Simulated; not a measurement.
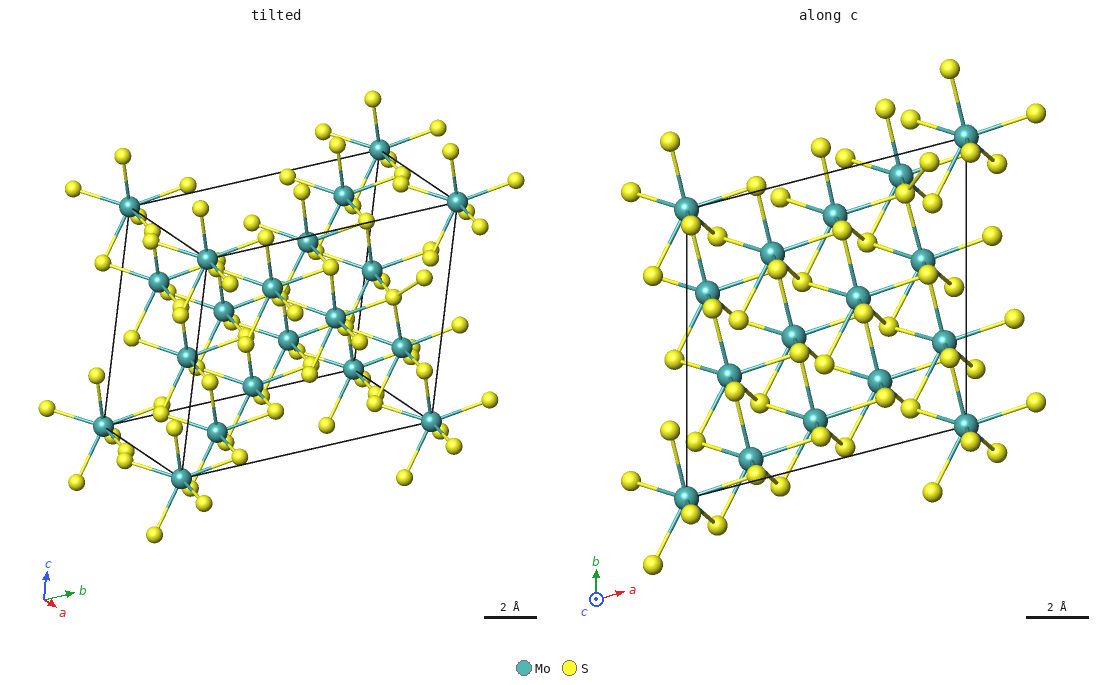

The figure gives a ball-and-stick picture of the atoms, viewed slightly off an axis and along the c axis. Thin lines show the simulation cell, with boundary atoms drawn in all their periodic places. A few atoms beyond the faces are included. Cell: a = 9.965 Å, b = 9.965 Å, c = 9.965 Å, α = 70.38°, β = 70.38°, γ = 70.38°.

What is this?

- The structure is one of Mo13S27.
- With Z = 1, the cell contains 13 Mo, 27 S.
- The neighbours of Mo are six S in a trigonal prismatic arrangement at about 2.4 Å. Some metal-metal contacts may not be counted.
- The contacts within bonding distance build Mo13S27 layers parallel to (111).

The structure comes from a structure listed in the Materials Project, repeated into a supercell with a point defect put in. The atoms were relaxed in a fixed cell with the program, DFT PBE, scalar-relativistic, plane waves, PAW.

Run time: the PBE relaxation behind this (40 atoms in its input) took 3.8 min of wall time on 4 threads of Intel Xeon 6975P-C (Granite Rapids), with a peak memory of 3.4 GiB. The host was shared with other jobs. The program was a development build.
